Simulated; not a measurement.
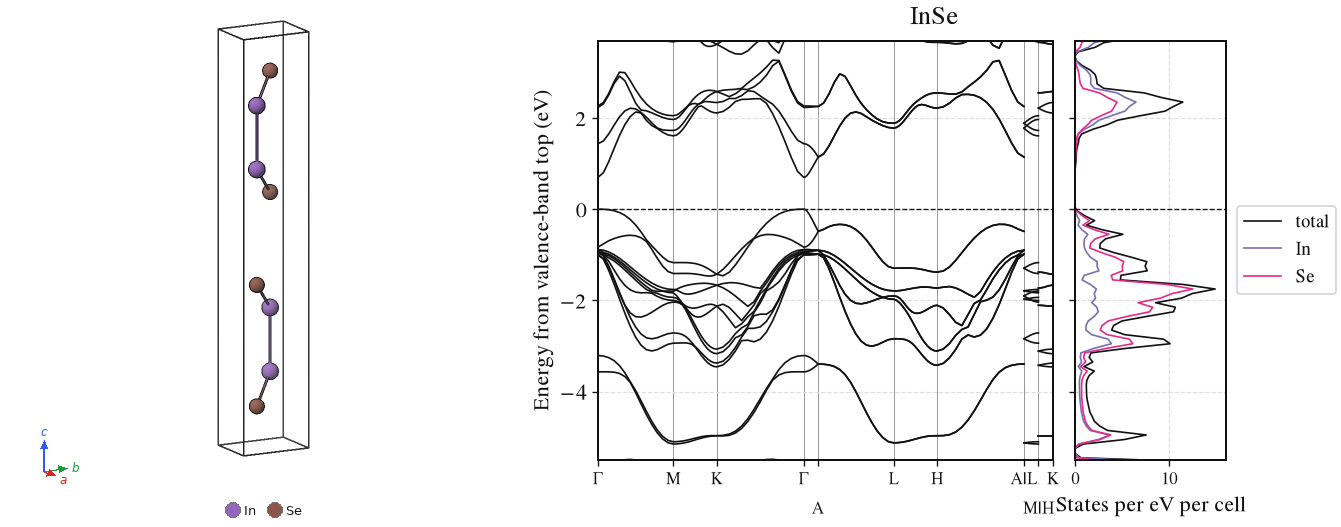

Describe the figure.

Band structure and density of states of InSe, space group P6_3/mmc, 8 atoms in the cell, beside the structure. Computed with an electronic-structure code: DFT PBE, scalar-relativistic, plane waves, PAW, no spin polarisation, 12×12×2 k mesh, 420 eV cutoff, Gaussian smearing of 0.02 eV. Energies are counted from the top of the valence band. The partial curves are projected on Löwdin-orthogonalised atomic shells.

The bands leave a gap. The gap along this path is 0.70 eV and direct: both edges lie at Γ. The top valence level at Γ is a single band, not degenerate (spin aside). The top valence band spans 1.4 eV and the lowest conduction band 1.8 eV. The direct gaps are 0.70 eV at Γ, 3.54 eV at K and 3.60 eV at H.

Time and hardware: the PBE single point behind this (8 atoms in its input) needed 1.8 min on 2 threads of Arm Neoverse V2, with a peak memory of 1.6 GiB. The host was shared with other jobs. The program was a development build.
